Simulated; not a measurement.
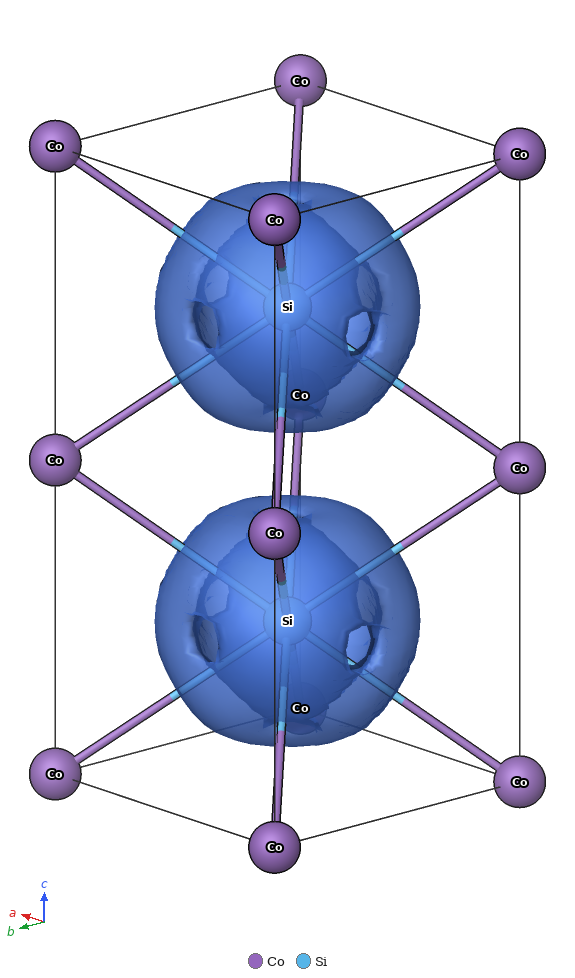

Figure. CoSi. Isosurface of the ELF at 0.55 (blue), seen at an oblique angle. Only the valence region is drawn (cores and ρ < 0.01 e/Å³ removed). Sticks mark near contacts.

Space group Pm-3m; a cell that goes back to a database of computed crystals (as listed there, or changed since), not necessarily the ambient phase; with non-collinear spins.

All numbers below come from an electronic-structure code, DFT, PBE, PAW with the program's default frozen-core files, scalar-relativistic.

In a PAW calculation such maps are meaningful between the atoms, not at the nuclei.

Input file:

```
crystal:
  lattice:
    - [2.781334, 0.0, 0.0]
    - [0.0, 2.781334, 0.0]
    - [0.0, 0.0, 5.562668]
  atoms:
    - { symbol: Co, position: [0.0, 0.0, 0.0], spin: 0.6, spin_axis: [0.0, 0.0, 1.0] }
    - { symbol: Co, position: [0.0, 0.0, 0.5], spin: 0.6, spin_axis: [0.0, 0.0, -1.0] }
    - { symbol: Si, position: [0.5, 0.5, 0.25] }
    - { symbol: Si, position: [0.5, 0.5, 0.75] }
magnetization:
  noncollinear: true
kpoints:
  mp_grid: { grid: [13, 13, 7] }
scf:
  occupations: { method: fermi_dirac, width: 0.03 }
  lower_state_search: "off"
hamiltonian:
  xc: pbe
  pseudopotentials: { kind: paw }
output:
  eigenvalues: false
  write_density: true
  write_potential: true
  elf: true
  volumetric_format: npy
```

Launched as:

```sh
dft run input.yaml --threads 2 --pin off --max-ram 6144MiB --backend cpu --events-out ev --progress --plain --runs-dir out
```

Describe the localisation domains.

At this value the surface marks out two regions wrapped around Si (the valence shell of each), counted in one cell of 4 atoms. Any copies at cell faces, edges or corners count once. Along the contacts the grid gives the following. Co–Si (2.41 Å): the ELF peaks at about 0.65 in the valence shell of Si, 0.9 Å from its nucleus, and is about 0.45 at the midpoint.

Does the calculation make it a metal, or give it a gap?

It is gapless in this calculation (a metal or semimetal).

Run time: the run behind this (4 atoms in its input) needed 39 s (wall time) on 2 threads of Arm Neoverse V2, with a peak memory of 0.66 GiB. The host was shared with other jobs. The program was a development build.
